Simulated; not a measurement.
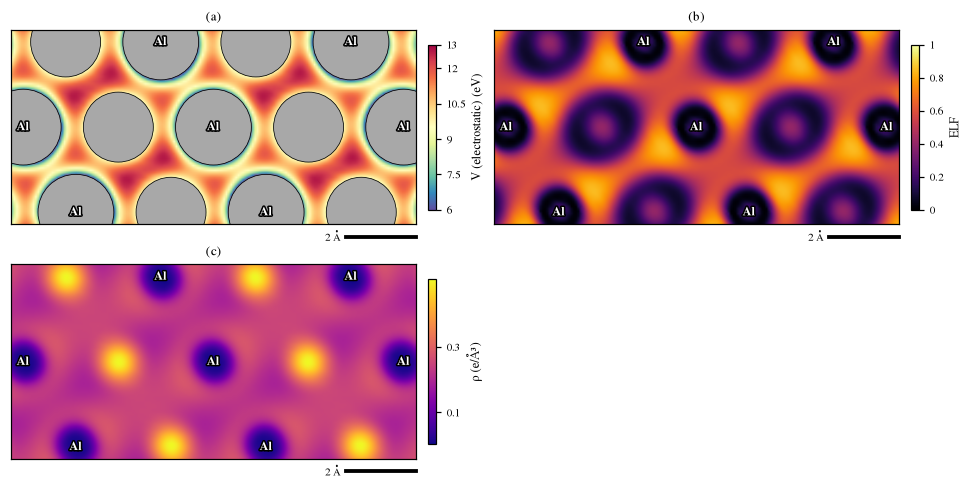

*TiAl. (a) electrostatic potential energy of an electron; (b) electron localisation function; (c) valence pseudo-density on the (11̄0) plane of the calculation cell. Grey discs cover the atomic cores in the potential map.*

Space group P-6m2; a structure from a database of computed crystals, not necessarily the ambient phase; computed without spin polarisation.

Method: DFT r2SCAN, scalar-relativistic, plane waves, PAW.

The density is the valence pseudo-density of a PAW calculation; it isn't the true density close to the nuclei.

```
Ti Al
1.0
    -2.86860    0.00000    0.00000
     0.00000    4.96856    0.00000
     1.43430   -2.48428   -4.63387
Ti Al
2 2
Direct
  0.50000 0.50000 0.00000
  0.00000 0.00000 0.00000
  0.75000 0.08333 0.50000
  0.25000 0.58333 0.50000
```

Interpret the plot.

Answer.
- The plane passes through Al nuclei.
- Atoms just off the plane (Ti, 0.8 Å away) can leave unmarked features too.
- Al–Al (2.87 Å): ρ at the midpoint is about 0.2 e/Å³; the ELF is about 0.60 at the midpoint.
- Between the atoms the lowest density in this plane is 0.16 e/Å³.
- Outside the cores the potential energy rises away from the atoms and is highest about 1.7 Å from the nearest atoms; its zero is arbitrary.

The r2SCAN single point behind this (4 atoms in its input) needed 40 s (wall time) on 2 threads of Arm Neoverse V2, with a peak memory of 0.72 GiB. The command was `dft run input.yaml --threads 2 --pin off --max-ram 5120MiB --backend cpu --events-out ev --progress --plain --runs-dir out`. The host was shared with other jobs. The program was a development build.
